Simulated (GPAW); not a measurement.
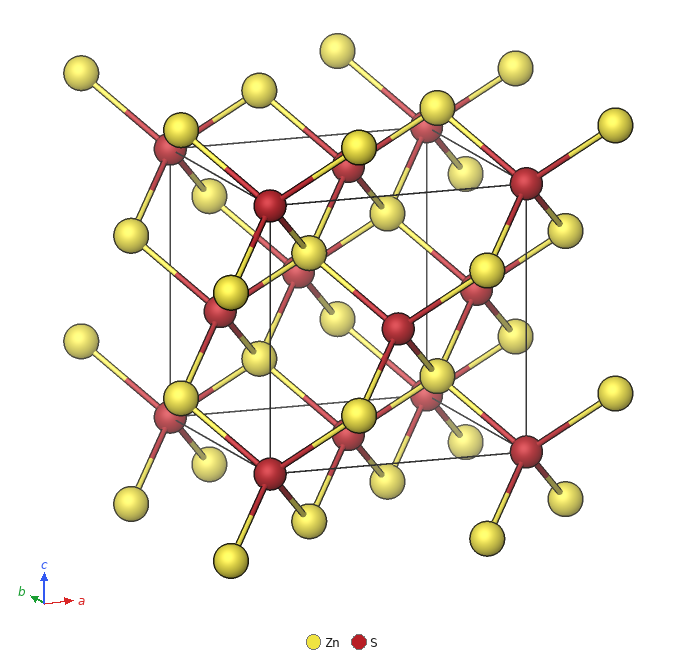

ZnS, zinc blende type, space group F-43m (No. 216), a = 5.404 Å, b = 5.404 Å, c = 5.404 Å, α = 90.00°, β = 90.00°, γ = 90.00°. Structure drawing (ball-and-stick), viewed slightly off an axis. The lines enclose the conventional unit cell; boundary atoms appear with their images. Bonded atoms from the next cells complete the picture. This one geometry was run with five functionals. The cell is a structure as deposited in the Crystallography Open Database.

Alike in all runs: GPAW 26.7.0; potentials GPAW PAW data sets (gpaw-data 1.2.1); cutoff 600 eV; k mesh 7 × 7 × 7 on the run's cell of 2 atoms; occupations fermi-dirac, width 0.05 eV; no spin polarisation; no spin-orbit coupling. Five further levels, run on potentials with other valence shells, are left out.

| level | pressure (GPa) | gap (eV) |
| --- | --- | --- |
| r4SCAN | -1.6 | 2.61 |
| TASK | ? | ? |
| r2SCAN | -1.1 | 2.67 |
| MS2 | -0.4 | 2.46 |
| revTPSS | 0.6 | 2.18 |

What does TASK give?

Answer. Pressure 4.8 GPa; gap 3.77 eV. That is the highest pressure of all.

Order the levels by the equilibrium volume that these pressures point to, smallest first.

Answer. r4SCAN (-1.6 GPa), r2SCAN (-1.1 GPa), MS2 (-0.4 GPa), revTPSS (0.6 GPa), TASK (4.8 GPa). A higher pressure at one volume points to a larger equilibrium volume, as long as the bulk moduli are alike; rows a few tenths of a GPa apart can't be told apart.

Gaps are the least found on the k-mesh or band path.

Caveat: rows whose functional differs from that of their potentials carry a shift in pressure and volume, which can reorder them.

Wall time of the runs with 2 atoms in the input: TASK band structure, 95 s; r2SCAN band structure, 1.8 min; MS2 band structure, 2.2 min; r4SCAN band structure, 2.2 min; revTPSS band structure, 3.4 min. They ran on one thread of various AMD EPYC and Arm Neoverse processors. This isn't a like-for-like benchmark. The hosts were shared with other jobs, which can slow a run.
